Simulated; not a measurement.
# NbN: response properties, part 4 of 4

Aim: for NbN, find the equilibrium cell, relax to small forces and stress, get the zone-centre modes and get the elastic tensor.

DFT LDA, scalar-relativistic, plane waves, PAW. Earlier steps stand in the parts before.

### Step 6. Strained cells: the elastic tensor

Contents of input.yaml:

```yaml
crystal:
  lattice:
    - [0.0, 2.1785468756, 2.1785468756]
    - [2.1785468756, 0.0, 2.1785468756]
    - [2.1785468756, 2.1785468756, 0.0]
  atoms:
    - { symbol: Nb, position: [0.5, 0.5, 0.5] }
    - { symbol: "N", position: [0.0, 0.0, 0.0] }
basis:
  ecutwfc: 420
kpoints:
  mp_grid: { grid: [16, 16, 16] }
hamiltonian:
  xc: lda
scf:
  occupations: { method: fermi_dirac, width: 0.15 }
output:
  forces: true
  stress: true
  eigenvalues: true
elastic:
  mode: relaxed_ion
  amplitude: 0.005
```

Launch:

```console
$ dft run input.yaml --threads 1 --pin off --max-ram 2560MiB --backend cpu --events-out ev --progress --plain --runs-dir out
```

The program printed:

```text
Warning: RAYON_NUM_THREADS=1 ignored (pool sized by the plan → 1); use --threads N
band count auto-derived: 14 (N_el = 18.0; filled up to band 9; 13 by the electrons, moments and atoms)
Engine: dft, aarch64-unknown-linux-gnu
Pseudopotentials: kind: paw
Pseudopotential: Nb, paw, valence charge 13, recommended cutoff 420 eV (normal), Nb.paw
Pseudopotential: N, paw, valence charge 5, recommended cutoff 420 eV (normal), N.paw
Functional definition: SPW92
  exchange = slater_x
  correlation = pw_c
Crystal: 2 atoms, lattice volume = 20.679 Å³
Basis set: ecut = 420 eV, 411 PW (Γ)
Bands: 14, of which v1, the nominal top of the filled ones, is band 9 counted from 1 (8 counted from 0)
Symmetry: 48 space group operations
Space group: Fm-3m (ITA 225), of the structure as read, at distance tolerance 2.7e-5 Å
k-points: 145 of 4096
Non-local potential: Nb, projectors of the file, l = 0: 3, l = 1: 2, l = 2: 2, l = 3: 1
Non-local potential: N, projectors of the file, l = 0: 2, l = 1: 2, l = 2: 1
PAW form: soft (Blöchl's): semilocal exchange-correlation on the pseudo side does not see the compensation charge
PAW frozen core: Nb, regenerated for the run's functional, and the local potential with it (the file was generated under x = pbe(κ = 0.804, μ = 0.2195149727645171), c = pbe(β = 0.06672455060314922))
PAW frozen core: N, regenerated for the run's functional, and the local potential with it (the file was generated under x = pbe(κ = 0.804, μ = 0.2195149727645171), c = pbe(β = 0.06672455060314922))
PAW one-centre angular grid: Nb, 590 points (default); XC on 64 Gauss nodes
PAW one-centre angular grid: N, 110 points (default); XC on 64 Gauss nodes
Initial density: superposition of atomic densities (neutral atoms: chi_scale 0, normalization atom), corrected by the library's trained network
Initial wavefunctions: pseudopotential atomic-orbital guess
Functional: x = slater, c = lda
SCF iter   1: F=—  HF=-4818.950903 eV  |F-HF|=—  |Δ(HF+E_count)|=         —  Δρ=9.17e-3  dr2=1.34e-2  ethr=1.77e-3  ⟨swp⟩=5.1  Hψ=10198  notcnv=0
preconditioner: auto → none  [metal: Δε(μ)=0.010 eV  Ē_g=11.430 eV  σ=0.150 eV  W_gap=0.02  n_scr=8 (ndim 8)  ℏωp=25.8 eV  f_vac=0.000  D(μ)=0.94/eV (n_scr^D=8)  sad-step TF]
SCF iter   2: F=—  HF=-4818.949275 eV  |F-HF|=—  |Δ(HF+E_count)|=   1.63e-3  Δρ=5.93e-3  dr2=6.61e-3  ethr=7.44e-5  ⟨swp⟩=1.0  Hψ=3190  notcnv=0
SCF iter   3: F=—  HF=-4818.947836 eV  |F-HF|=—  |Δ(HF+E_count)|=   1.44e-3  Δρ=8.49e-4  dr2=6.09e-5  ethr=3.67e-5  ⟨swp⟩=1.8  Hψ=2402  notcnv=0
SCF iter   4: F=—  HF=-4818.947814 eV  |F-HF|=—  |Δ(HF+E_count)|=   2.15e-5  Δρ=1.87e-4  dr2=6.82e-6  ethr=3.38e-7  ⟨swp⟩=2.0  Hψ=3363  notcnv=0
SCF iter   5: F=—  HF=-4818.947812 eV  |F-HF|=—  |Δ(HF+E_count)|=   1.92e-6  Δρ=3.04e-5  dr2=8.83e-8  ethr=3.79e-8  ⟨swp⟩=2.0  Hψ=3110  notcnv=0
SCF iter   6: F=—  HF=-4818.947810 eV  |F-HF|=—  |Δ(HF+E_count)|=   1.73e-6  Δρ=2.32e-6  dr2=1.67e-10  ethr=4.91e-10  ⟨swp⟩=2.0  Hψ=3407  notcnv=0
SCF iter   7: F=—  HF=-4818.947810 eV  |F-HF|=—  |Δ(HF+E_count)|=  2.11e-10  Δρ=1.82e-7  dr2=3.00e-12  ethr=9.26e-13 (applied; sched 1.00e-12)  ⟨swp⟩=2.3  Hψ=3420  notcnv=0
SCF iter   8: F=-4818.947810 eV  HF=-4818.947810 eV  |F-HF|=9.09e-13  |Δ(HF+E_count)|=    0.00e0  Δρ=1.65e-8  dr2=1.30e-14  ethr=1.00e-12  ⟨swp⟩=4.5  Hψ=6888  notcnv=0
SCF 1 converged in 8 iterations: F = -4818.947810 eV  dr2 = 1.30e-14
Crystal: 2 atoms, lattice volume = 20.472 Å³
Symmetry: 16 space group operations
k-points: 349 of 4096
Initial density: handed on by an earlier stage of this run
Initial wavefunctions: those handed on with the density
iter 1 solved again at ethr=9.64e-6 eV; its pass at ethr=3.10e-3 eV (dr2=1.74e-3 eV) is discarded
SCF iter   1: F=—  HF=-4818.943304 eV  |F-HF|=—  |Δ(HF+E_count)|=         —  Δρ=3.38e-3  dr2=1.76e-3  ethr=9.64e-6  ⟨swp⟩=1.2  Hψ=29839  notcnv=0
preconditioner: auto → none  [metal: Δε(μ)=0.007 eV  Ē_g=11.566 eV  σ=0.150 eV  W_gap=0.01  n_scr=8 (ndim 8)  ℏωp=26.0 eV  f_vac=0.000  D(μ)=0.93/eV (n_scr^D=8)]
SCF iter   2: F=—  HF=-4818.942855 eV  |F-HF|=—  |Δ(HF+E_count)|=   4.49e-4  Δρ=1.25e-3  dr2=2.48e-4  ethr=9.64e-6  ⟨swp⟩=1.3  Hψ=5366  notcnv=0
SCF iter   3: F=—  HF=-4818.942785 eV  |F-HF|=—  |Δ(HF+E_count)|=   6.96e-5  Δρ=1.68e-4  dr2=3.96e-6  ethr=1.38e-6  ⟨swp⟩=1.6  Hψ=5634  notcnv=0
SCF iter   4: F=—  HF=-4818.942783 eV  |F-HF|=—  |Δ(HF+E_count)|=   1.81e-6  Δρ=2.81e-5  dr2=1.07e-7  ethr=2.20e-8  ⟨swp⟩=2.3  Hψ=6707  notcnv=0
SCF iter   5: F=—  HF=-4818.942783 eV  |F-HF|=—  |Δ(HF+E_count)|=   5.76e-7  Δρ=4.81e-6  dr2=1.37e-9  ethr=5.96e-10  ⟨swp⟩=2.8  Hψ=8230  notcnv=0
SCF iter   6: F=—  HF=-4818.942783 eV  |F-HF|=—  |Δ(HF+E_count)|=  1.18e-11  Δρ=3.78e-7  dr2=1.23e-11  ethr=7.63e-12  ⟨swp⟩=2.0  Hψ=6983  notcnv=0
SCF iter   7: F=—  HF=-4818.942783 eV  |F-HF|=—  |Δ(HF+E_count)|=  2.73e-12  Δρ=4.67e-8  dr2=1.99e-13  ethr=6.85e-14 (applied; sched 1.00e-12)  ⟨swp⟩=2.0  Hψ=6646  notcnv=0
SCF iter   8: F=-4818.942783 eV  HF=-4818.942783 eV  |F-HF|=9.09e-13  |Δ(HF+E_count)|=  9.09e-13  Δρ=7.41e-9  dr2=6.40e-15  ethr=1.00e-12  ⟨swp⟩=4.0  Hψ=14150  notcnv=0
SCF 2 converged in 8 iterations: F = -4818.942783 eV  dr2 = 6.40e-15
Crystal: 2 atoms, lattice volume = 20.886 Å³
iter 1 solved again at ethr=1.38e-8 eV; its pass at ethr=3.10e-3 eV (dr2=2.48e-6 eV) is discarded
SCF iter   1: F=—  HF=-4818.943226 eV  |F-HF|=—  |Δ(HF+E_count)|=         —  Δρ=1.52e-4  dr2=2.93e-6  ethr=1.38e-8  ⟨swp⟩=2.3  Hψ=29033  notcnv=0
preconditioner: auto → none  [metal: Δε(μ)=0.010 eV  Ē_g=11.365 eV  σ=0.150 eV  W_gap=0.02  n_scr=8 (ndim 8)  ℏωp=25.7 eV  f_vac=0.000  D(μ)=0.95/eV (n_scr^D=10)]
SCF iter   2: F=—  HF=-4818.943225 eV  |F-HF|=—  |Δ(HF+E_count)|=   1.28e-6  Δρ=5.63e-5  dr2=3.29e-7  ethr=1.38e-8  ⟨swp⟩=2.6  Hψ=7348  notcnv=0
SCF iter   3: F=—  HF=-4818.943226 eV  |F-HF|=—  |Δ(HF+E_count)|=   7.37e-7  Δρ=1.02e-5  dr2=7.21e-9  ethr=1.83e-9  ⟨swp⟩=2.0  Hψ=6265  notcnv=0
SCF iter   4: F=—  HF=-4818.943226 eV  |F-HF|=—  |Δ(HF+E_count)|=   1.33e-9  Δρ=1.28e-6  dr2=1.14e-10  ethr=4.01e-11  ⟨swp⟩=1.3  Hψ=5241  notcnv=0
SCF iter   5: F=—  HF=-4818.943226 eV  |F-HF|=—  |Δ(HF+E_count)|=  4.09e-11  Δρ=1.46e-7  dr2=1.96e-12  ethr=6.32e-13 (applied; sched 1.00e-12)  ⟨swp⟩=2.7  Hψ=7539  notcnv=0
SCF iter   6: F=-4818.943226 eV  HF=-4818.943226 eV  |F-HF|=1.82e-12  |Δ(HF+E_count)|=  9.09e-13  Δρ=1.40e-8  dr2=2.32e-14  ethr=1.00e-12  ⟨swp⟩=4.0  Hψ=15560  notcnv=0
SCF 3 converged in 6 iterations: F = -4818.943226 eV  dr2 = 2.32e-14
Crystal: 2 atoms, lattice volume = 20.782 Å³
SCF iter   1: F=—  HF=-4818.946688 eV  |F-HF|=—  |Δ(HF+E_count)|=         —  Δρ=6.89e-6  dr2=1.14e-9  ethr=1.00e-12  ⟨swp⟩=9.4  Hψ=38123  notcnv=0
preconditioner: auto → none  [metal: Δε(μ)=0.013 eV  Ē_g=11.408 eV  σ=0.150 eV  W_gap=0.02  n_scr=8 (ndim 8)  ℏωp=25.8 eV  f_vac=0.000  D(μ)=0.95/eV (n_scr^D=10)]
SCF iter   2: F=—  HF=-4818.946688 eV  |F-HF|=—  |Δ(HF+E_count)|=   1.67e-9  Δρ=3.28e-6  dr2=1.66e-10  ethr=1.00e-12  ⟨swp⟩=2.0  Hψ=9449  notcnv=0
SCF iter   3: F=—  HF=-4818.946688 eV  |F-HF|=—  |Δ(HF+E_count)|=  6.18e-10  Δρ=4.30e-7  dr2=2.62e-12  ethr=9.21e-13 (applied; sched 1.00e-12)  ⟨swp⟩=2.4  Hψ=6556  notcnv=0
SCF iter   4: F=-4818.946688 eV  HF=-4818.946688 eV  |F-HF|=1.82e-12  |Δ(HF+E_count)|=  1.18e-11  Δρ=3.59e-8  dr2=4.29e-14  ethr=1.00e-12  ⟨swp⟩=2.3  Hψ=17784  notcnv=0
SCF 4 converged in 4 iterations: F = -4818.946688 eV  dr2 = 4.29e-14
Crystal: 2 atoms, lattice volume = 20.576 Å³
SCF iter   1: F=—  HF=-4818.946625 eV  |F-HF|=—  |Δ(HF+E_count)|=         —  Δρ=1.06e-5  dr2=1.04e-9  ethr=1.00e-12  ⟨swp⟩=8.9  Hψ=37805  notcnv=0
preconditioner: auto → none  [metal: Δε(μ)=0.005 eV  Ē_g=11.501 eV  σ=0.150 eV  W_gap=0.01  n_scr=8 (ndim 8)  ℏωp=25.9 eV  f_vac=0.000  D(μ)=0.94/eV (n_scr^D=8)]
SCF iter   2: F=—  HF=-4818.946625 eV  |F-HF|=—  |Δ(HF+E_count)|=   5.87e-9  Δρ=5.28e-6  dr2=2.36e-10  ethr=1.00e-12  ⟨swp⟩=2.0  Hψ=9157  notcnv=0
SCF iter   3: F=—  HF=-4818.946625 eV  |F-HF|=—  |Δ(HF+E_count)|=   1.98e-9  Δρ=2.53e-7  dr2=9.98e-13  ethr=1.00e-12  ⟨swp⟩=1.2  Hψ=5210  notcnv=0
SCF iter   4: F=-4818.946625 eV  HF=-4818.946625 eV  |F-HF|=0.00e0  |Δ(HF+E_count)|=  5.46e-12  Δρ=2.00e-8  dr2=2.74e-14  ethr=1.00e-12  ⟨swp⟩=4.1  Hψ=16067  notcnv=0
SCF 5 converged in 4 iterations: F = -4818.946625 eV  dr2 = 2.74e-14
Symmetry: 8 space group operations
k-points: 621 of 4096
iter 1 solved again at ethr=2.63e-7 eV; its pass at ethr=3.10e-3 eV (dr2=4.73e-5 eV) is discarded
SCF iter   1: F=—  HF=-4818.947361 eV  |F-HF|=—  |Δ(HF+E_count)|=         —  Δρ=7.21e-4  dr2=9.11e-5  ethr=2.63e-7  ⟨swp⟩=3.5  Hψ=58322  notcnv=0
eigensolver tolerance schedule calibrated: the retry pair's looser diagonalisation under-reported the residual by θ = 0.48 (0.12/decade); ethr = c·dr2/N_el runs at the constant in force after the calibration composes with the one it found (an armed cap, an earlier calibration), c = 7.2e-2
preconditioner: auto → none  [metal: Δε(μ)=0.008 eV  Ē_g=11.452 eV  σ=0.150 eV  W_gap=0.01  n_scr=8 (ndim 8)  ℏωp=25.8 eV  f_vac=0.000  D(μ)=0.94/eV (n_scr^D=8)]
SCF iter   2: F=—  HF=-4818.947327 eV  |F-HF|=—  |Δ(HF+E_count)|=   3.45e-5  Δρ=2.31e-4  dr2=5.33e-6  ethr=2.63e-7  ⟨swp⟩=2.7  Hψ=14345  notcnv=0
SCF iter   3: F=—  HF=-4818.947327 eV  |F-HF|=—  |Δ(HF+E_count)|=   6.34e-8  Δρ=6.31e-5  dr2=1.81e-7  ethr=2.12e-8  ⟨swp⟩=2.6  Hψ=13499  notcnv=0
SCF iter   4: F=—  HF=-4818.947326 eV  |F-HF|=—  |Δ(HF+E_count)|=   7.30e-7  Δρ=3.39e-6  dr2=5.35e-10  ethr=7.20e-10  ⟨swp⟩=1.9  Hψ=13194  notcnv=0
SCF iter   5: F=—  HF=-4818.947326 eV  |F-HF|=—  |Δ(HF+E_count)|=  2.82e-10  Δρ=1.68e-7  dr2=2.30e-12  ethr=2.13e-12  ⟨swp⟩=2.6  Hψ=13300  notcnv=0
SCF iter   6: F=—  HF=-4818.947326 eV  |F-HF|=—  |Δ(HF+E_count)|=  2.73e-12  Δρ=3.46e-8  dr2=1.47e-13  ethr=1.00e-12  ⟨swp⟩=4.7  Hψ=29531  notcnv=0
SCF iter   7: F=-4818.947326 eV  HF=-4818.947326 eV  |F-HF|=0.00e0  |Δ(HF+E_count)|=  9.09e-13  Δρ=5.36e-9  dr2=1.95e-15  ethr=1.00e-12  ⟨swp⟩=4.0  Hψ=25265  notcnv=0
SCF 6 converged in 7 iterations: F = -4818.947326 eV  dr2 = 1.95e-15
iter 1 solved again at ethr=3.92e-9 eV; its pass at ethr=3.10e-3 eV (dr2=7.06e-7 eV) is discarded
SCF iter   1: F=—  HF=-4818.947326 eV  |F-HF|=—  |Δ(HF+E_count)|=         —  Δρ=8.57e-5  dr2=7.46e-7  ethr=3.92e-9  ⟨swp⟩=2.3  Hψ=51191  notcnv=0
preconditioner: auto → none  [metal: Δε(μ)=0.009 eV  Ē_g=11.452 eV  σ=0.150 eV  W_gap=0.01  n_scr=8 (ndim 8)  ℏωp=25.8 eV  f_vac=0.000  D(μ)=0.94/eV (n_scr^D=8)]
SCF iter   2: F=—  HF=-4818.947326 eV  |F-HF|=—  |Δ(HF+E_count)|=   1.86e-7  Δρ=3.45e-5  dr2=9.03e-8  ethr=3.92e-9  ⟨swp⟩=1.5  Hψ=11196  notcnv=0
SCF iter   3: F=—  HF=-4818.947326 eV  |F-HF|=—  |Δ(HF+E_count)|=   8.49e-9  Δρ=5.02e-6  dr2=1.21e-9  ethr=5.02e-10  ⟨swp⟩=1.5  Hψ=11196  notcnv=0
SCF iter   4: F=—  HF=-4818.947326 eV  |F-HF|=—  |Δ(HF+E_count)|=  4.88e-10  Δρ=2.47e-7  dr2=4.06e-12  ethr=6.71e-12  ⟨swp⟩=1.2  Hψ=9106  notcnv=0
SCF iter   5: F=—  HF=-4818.947326 eV  |F-HF|=—  |Δ(HF+E_count)|=  9.09e-13  Δρ=5.95e-8  dr2=1.96e-13  ethr=1.00e-12  ⟨swp⟩=5.0  Hψ=31028  notcnv=0
SCF iter   6: F=-4818.947326 eV  HF=-4818.947326 eV  |F-HF|=0.00e0  |Δ(HF+E_count)|=    0.00e0  Δρ=7.36e-9  dr2=3.60e-15  ethr=1.00e-12  ⟨swp⟩=4.0  Hψ=25300  notcnv=0
SCF 7 converged in 6 iterations: F = -4818.947326 eV  dr2 = 3.60e-15
SCF iter   1: F=—  HF=-4818.947738 eV  |F-HF|=—  |Δ(HF+E_count)|=         —  Δρ=8.19e-6  dr2=9.99e-10  ethr=1.00e-12  ⟨swp⟩=9.4  Hψ=66386  notcnv=0
preconditioner: auto → none  [metal: Δε(μ)=0.001 eV  Ē_g=11.458 eV  σ=0.150 eV  W_gap=0.00  n_scr=8 (ndim 8)  ℏωp=25.8 eV  f_vac=0.000  D(μ)=0.94/eV (n_scr^D=8)]
SCF iter   2: F=—  HF=-4818.947738 eV  |F-HF|=—  |Δ(HF+E_count)|=   2.89e-9  Δρ=3.99e-6  dr2=1.72e-10  ethr=1.00e-12  ⟨swp⟩=2.0  Hψ=16678  notcnv=0
SCF iter   3: F=—  HF=-4818.947738 eV  |F-HF|=—  |Δ(HF+E_count)|=   1.01e-9  Δρ=3.99e-7  dr2=2.25e-12  ethr=9.57e-13 (applied; sched 1.00e-12)  ⟨swp⟩=2.1  Hψ=11793  notcnv=0
SCF iter   4: F=-4818.947738 eV  HF=-4818.947738 eV  |F-HF|=9.09e-13  |Δ(HF+E_count)|=  1.00e-11  Δρ=2.80e-8  dr2=3.90e-14  ethr=1.00e-12  ⟨swp⟩=2.1  Hψ=31583  notcnv=0
SCF 8 converged in 4 iterations: F = -4818.947738 eV  dr2 = 3.90e-14
SCF iter   1: F=—  HF=-4818.947738 eV  |F-HF|=—  |Δ(HF+E_count)|=         —  Δρ=8.19e-6  dr2=9.99e-10  ethr=1.00e-12  ⟨swp⟩=9.7  Hψ=67880  notcnv=0
SCF iter   2: F=—  HF=-4818.947738 eV  |F-HF|=—  |Δ(HF+E_count)|=   2.89e-9  Δρ=3.99e-6  dr2=1.72e-10  ethr=1.00e-12  ⟨swp⟩=2.0  Hψ=16675  notcnv=0
SCF iter   3: F=—  HF=-4818.947738 eV  |F-HF|=—  |Δ(HF+E_count)|=   1.01e-9  Δρ=4.00e-7  dr2=2.25e-12  ethr=9.57e-13 (applied; sched 1.00e-12)  ⟨swp⟩=2.1  Hψ=11806  notcnv=0
SCF iter   4: F=-4818.947738 eV  HF=-4818.947738 eV  |F-HF|=9.09e-13  |Δ(HF+E_count)|=  1.09e-11  Δρ=2.80e-8  dr2=3.91e-14  ethr=1.00e-12  ⟨swp⟩=2.1  Hψ=31558  notcnv=0
SCF 9 converged in 4 iterations: F = -4818.947738 eV  dr2 = 3.91e-14
SCF converged after 8 iterations
Free energy (F): -4818.947810 eV
Harris-Foulkes:  -4818.947810 eV  (|F-HF|=9.09e-13)
Internal energy: -4818.878905 eV  (E = F + TS)
E sigma→0 (E₀):  -4818.913358 eV
Entropy (-TS):   -0.068905 eV (-34.453 meV/atom)
Fermi energy:    20.856435 eV
--- Per-component energies (eV) ---
  E_band       = -4.655783
  E_kinetic    = 530.688097
  E_local      = -710.872106  (includes V_loc(G=0)·N_el)
  E_nonlocal   = 169.795104
  E_hartree    = 213.840396
  E_xc         = -236.144490
  E_vxc        = -291.591232  (∫ρ·V_xc dr)
  E_paw        = -3082.816870  (= ΣΔE_a)
  E_vpaw       = -130.356532  (= ΣTr[D̂ρ^β])
  E_aug_tail   = 0.000095  (compensation charges beyond the density's cutoff)
  E_ewald      = -1703.874869
  E_core_change = 0.505738  (= ΣΔE_core)
  E_smearing   = -0.068905  (= −TS)
  E_closure    = 0.000000  (closes the sum)
  Σ components = -4818.947810   (vs F -4818.947810, Δ=0.00e0)
--- Forces (eV/Å), atoms counted from 1 ---
  atom   1  Nb     0.00000000    -0.00000000    -0.00000000
  atom   2  N     -0.00000000    -0.00000000    -0.00000000
  max |Σ_I F_I| component: 3.14e-29 eV/Å
--- Stress (GPa, compression-positive) ---
        0.004449      -0.000000      -0.000000
       -0.000000       0.004449       0.000000
        0.000000      -0.000000       0.004449
  P = ⅓ Tr σ = 0.0044 GPa (0.044 kbar)
--- Band table (eV; the first three rows and the last of 145) ---
  k-point 0: bands = ["-35.3369", "-11.0282", "-11.0282", "-11.0282", "3.2892", "17.4601", "17.4601", "17.4601", "18.7780", "18.7780", "18.7780", "20.6959", "20.6959", "24.4131"]
  k-point 1: bands = ["-35.3311", "-11.0771", "-11.0321", "-11.0321", "3.3816", "16.9740", "17.0775", "17.0775", "18.9336", "18.9336", "19.0517", "21.1198", "21.1198", "24.6410"]
  k-point 2: bands = ["-35.3145", "-11.2143", "-11.0431", "-11.0431", "3.6465", "16.0257", "16.3321", "16.3321", "19.2733", "19.2733", "19.4624", "22.1036", "22.1036", "25.2380"]
  k-point 144: bands = ["-35.1310", "-11.7052", "-11.7052", "-11.4506", "4.6900", "14.0166", "14.7737", "14.7737", "20.7550", "20.7550", "23.8305", "24.5687", "25.5978", "32.8292"]
--- Elastic constants: 2 strain directions × 4 members + reference (group order 48) ---
  dense FFT box of the reference and of every strained cell: 24×24×24
  strains applied: 11, 23; error gains: componentwise 1.00 (the most a stress slope's error grows in a printed constant), spectral 1.73 (1 for all six strains in a standard setting)
  C = ∂σ_k/∂η_j (tension-positive GPa; Voigt order 11 22 33 23 13 12):
       751.158    147.367    147.367      0.000      0.000     -0.000
       147.367    751.158    147.367      0.000     -0.000     -0.000
       147.367    147.367    751.158     -0.000     -0.000      0.000
         0.000     -0.000     -0.000     84.000      0.000     -0.000
         0.000     -0.000     -0.000     -0.000     84.000      0.000
         0.000     -0.000     -0.000     -0.000     -0.000     84.000
  reference stress σ⁰ (GPa):     -0.004     -0.004     -0.004     -0.000     -0.000      0.000
  C* (energy form; C + prestress term) asymmetry max|C*_kj − C*_jk| = 2.842e-14 GPa — a small one proves nothing (zero by symmetry where the batch's group is 432, −43m or m−3m); a large one is finite-difference/SCF noise where every solve meets its electron count
  moduli (Voigt/Reuss/Hill, GPa): K = 348.63/348.63/348.63   G = 171.16/118.09/144.63   E = 381.17   ν = 0.318
  mechanically stable: yes (min eigenvalue of sym C = 84.00 GPa)
  strain η (Voigt 11):  stress-route row diagonal C_11 = 751.16 GPa, energy-path curvature d²(F+E_count+ΔE)/dδ²/Ω₀ = 751.21 GPa
    cells at ±δ against ±2δ: C11 751.50 and 752.51 GPa, apart by 0.13 % of the column's largest entry
         δ    σ_11 (GPa)             F (eV)   n_scf  n_hpsi   n_pw
    -1.000e-2      -7.9980       -4818.9427828       8   88065    411   relax 0 steps, max|allowed force component| 1.59e-29 eV/Å
    -5.000e-3      -3.8796       -4818.9466255       4   72765    415   relax 0 steps, max|allowed force component| 1.68e-30 eV/Å
     5.000e-3       3.6353       -4818.9466876       4   76476    419   relax 0 steps, max|allowed force component| 3.08e-29 eV/Å
     1.000e-2       7.0521       -4818.9432257       6   75558    423   relax 0 steps, max|allowed force component| 4.54e-30 eV/Å
  strain η (Voigt 23):  stress-route row diagonal C_44 = 84.00 GPa, energy-path curvature d²(F+E_count+ΔE)/dδ²/Ω₀ = 84.00 GPa
    cells at ±δ against ±2δ: C44 84.05 and 84.21 GPa, apart by 0.19 % of the column's largest entry
         δ    σ_23 (GPa)             F (eV)   n_scf  n_hpsi   n_pw
    -1.000e-2      -0.8421       -4818.9473262       7  175506    415   relax 0 steps, max|allowed force component| 6.11e-30 eV/Å
    -5.000e-3      -0.4203       -4818.9477381       4  135997    415   relax 0 steps, max|allowed force component| 1.34e-29 eV/Å
     5.000e-3       0.4203       -4818.9477381       4  134476    415   relax 0 steps, max|allowed force component| 7.57e-29 eV/Å
     1.000e-2       0.8421       -4818.9473262       6  147073    415   relax 0 steps, max|allowed force component| 2.45e-29 eV/Å
```

It took 73 s on 1 thread of Arm Neoverse V1, shared host; peak memory 0.46 GiB.

Derived from the tensor and the density, 8.585 g/cm³, with v_l = √((B+4G/3)/ρ), v_t = √(G/ρ), v_m = [(2/v_t³+1/v_l³)/3]^(−1/3) and Θ = (ħ/k_B)·v_m·(6π²n/V)^(1/3):

| quantity | value |
| --- | --- |
| bulk modulus B | 348.6 GPa |
| shear modulus G | 144.6 GPa |
| B/G | 2.41 |
| universal anisotropy index | 2.25 |
| sound speeds v_l, v_t | 7942, 4104 m/s |
| Debye temperature Θ | 628 K |

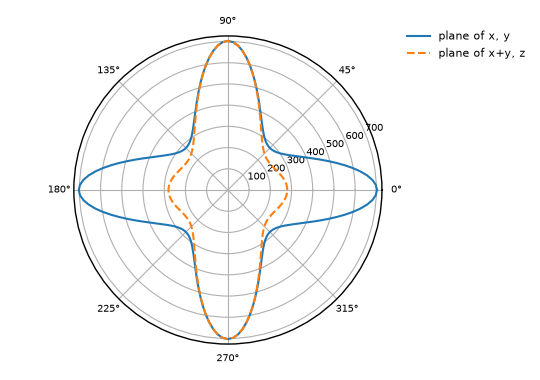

Young's modulus (GPa, as the radius) by direction in planes through the Cartesian axes; the angle runs from the first direction named to the second, and planes that repeat another are left out.

### Step 7. Outcome

What follows sums up all 4 parts. Changes of volume or cell count from the first structure of part 1.

```
                                                               quantity                                                                      value
                                            relaxed cell (conventional)  a = 4.357 Å, b = 4.357 Å, c = 4.357 Å, α = 90.00°, β = 90.00°, γ = 90.00°
                                                   space group (0.01 Å)                                                            Fm-3m (No. 225)
                                                                 volume                                                              10.34 Å³/atom
formation energy (elements from runs with the same settings, not shown)                                                              -1.37 eV/atom
                                                     optical modes at Γ                                                                   421 cm⁻¹
                                            C11, C12, C44 (relaxed-ion)                                                           751, 147, 84 GPa
                                           B, G, E (Hill) (relaxed-ion)                                                          349, 145, 381 GPa
                                            Poisson ratio (relaxed-ion)                                                                       0.32
                                                      Debye temperature                                                                      628 K
```

The relaxed volume is 2.2 % smaller than at the start. LDA usually gives cells that are too small. No zone-centre mode is imaginary. That tests stability at Γ alone. The tensor is positive definite (least eigenvalue 84 GPa), so the crystal resists every homogeneous strain. B/G = 2.41 lies over 1.75, which by Pugh's rule of thumb suggests ductile behaviour; Young's modulus ranges from about 233 to 703 GPa with direction. For a metal these values are sensitive to the k mesh.
